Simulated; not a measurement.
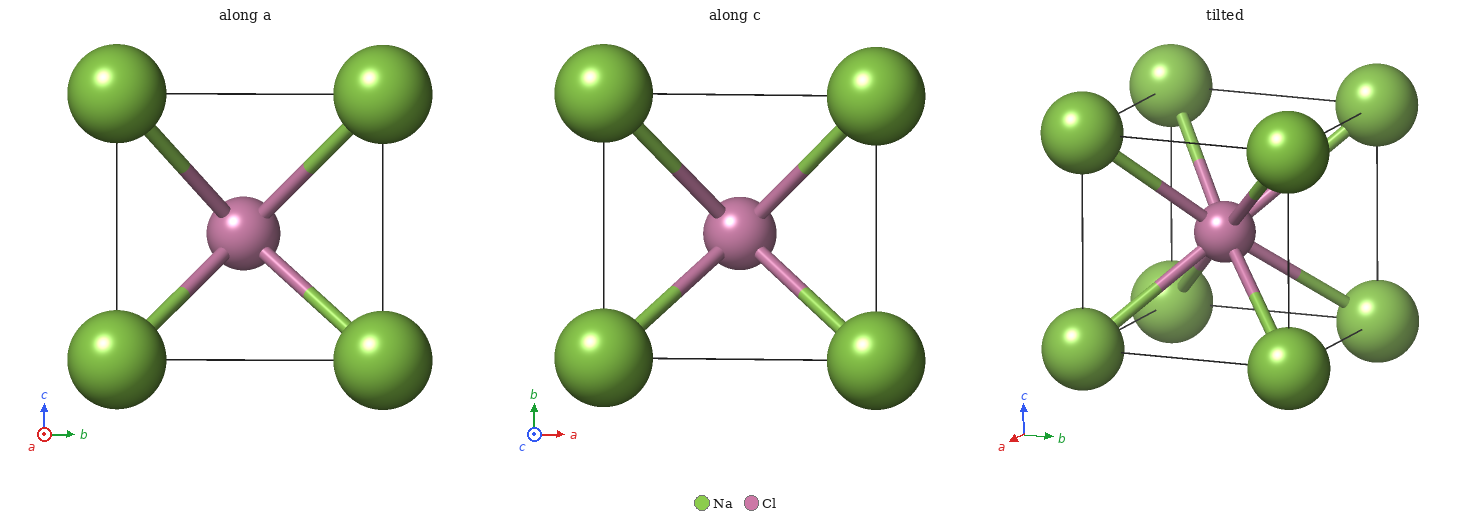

Shown here is a ball-and-stick view of the crystal, taken along the a axis, along the c axis and slightly off an axis. Atoms at the boundary of the unit cell (the box) are drawn once for each face, edge or corner they touch.

The box has a = 3.602 Å, b = 3.496 Å, c = 3.496 Å, α = 90.16°, β = 89.41°, γ = 90.59°.

A stick is drawn for Cl–Na up to 3.48 Å (cut-off distances).

Question: What composition does the cell have?

Answer: NaCl. The cell holds 1 Na, 1 Cl, counting shared atoms by their share.

Question: In how many dimensions do the bonds extend?

Answer: The bonds build a three-dimensional framework.

Question: Which higher symmetry does the arrangement come close to?

Answer: Strictly the space group is C2 (No. 5, within 0.01 Å). It is a distorted form of a primitive cubic structure, space group Pm-3m (No. 221) within 0.25 Å: caesium chloride (CsCl, B2) type.

Provenance: a structure listed in the Materials Project. The cell was then strained or its atoms displaced on purpose. It was run through an electronic-structure code as a DFT input.

The PBEsol single point behind this (2 atoms in its input) took 3.5 s (wall time) on one thread (processor not recorded). The program was a development build.
